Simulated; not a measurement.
System: Ni.

Input file:

```
crystal:
  lattice:
    - [-1.5973828259, 1.5973828259, 1.0382988368]
    - [1.5973828259, -1.5973828259, 1.0382988368]
    - [1.5973828259, 1.5973828259, -1.0382988368]
  atoms:
    - { symbol: Ni, position: [0.0, 0.0, 0.0], spin: 0.5 }
basis:
  ecutwfc: 420
kpoints:
  mp_grid: { grid: [26, 26, 26] }
hamiltonian:
  xc: pbesol
scf:
  occupations: { method: gaussian, width: 0.15 }
output:
  forces: true
  stress: true
  eigenvalues: true
  populations: true
  write_density: true
  write_potential: true
  elf: true
  volumetric_format: npy
magnetization:
  spin_polarized: true
```

Run with:

```sh
dft run input.yaml --threads 1 --pin off --max-ram 2560MiB --backend cpu --events-out ev --progress --plain --runs-dir out
```

Below, planes, directions and counts refer to the conventional cell (a = 3.19 Å, b = 3.19 Å, c = 2.08 Å, α = 90.00°, β = 90.00°, γ = 90.00°).

Space group I4/mmm; a cell that goes back to a database of computed crystals (as listed there, or changed since), not necessarily the ambient phase; computed pressure about 19 GPa in this cell; spin-polarised.

All numbers below come from DFT PBEsol, scalar-relativistic, plane waves, PAW.

What will maps of the valence pseudo-density, electron localisation function and spin density show?

Ni–Ni (2.08 Å): the density is about 0.67 e/Å³ at the midpoint; the ELF is about 0.20 at the midpoint: no shared electron pair shows on this line.
The largest spin moments sit on Ni: +0.6 μB (×2) in one cell of 2 atoms: parallel main moments, as they must be, since the calculation's own cell holds one magnetic site. The cell of the calculation (1 atoms) carries 0.6 μB of net spin moment.

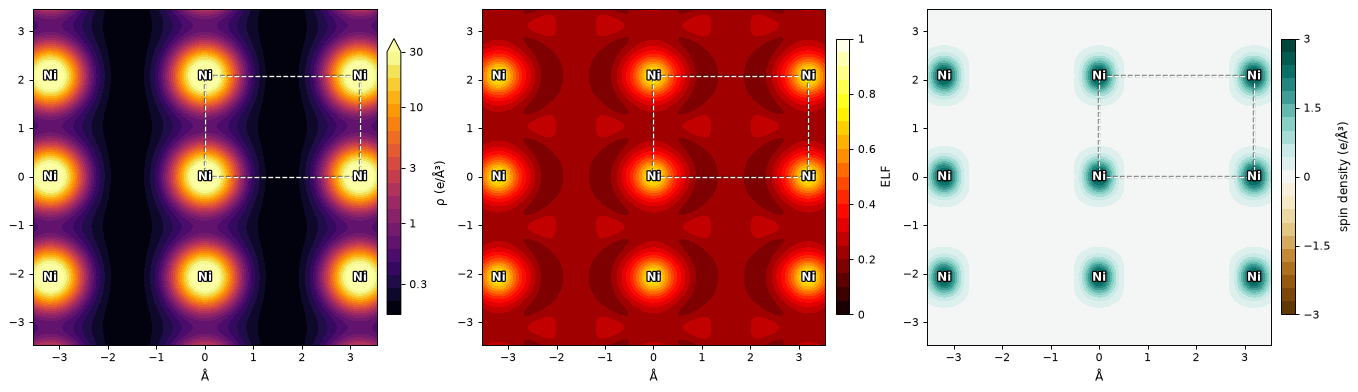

Computed valence pseudo-density, electron localisation function and spin density on the (100) plane of the conventional cell, in this order. 

The density is the valence pseudo-density of a PAW calculation; it isn't the true density close to the nuclei.

Cost: the PBEsol single point behind this took 48 s of wall time on one thread of Intel Xeon at 2.7 GHz, with a peak memory of 0.66 GiB. The host was shared, so the time is rough. The program was a development build.
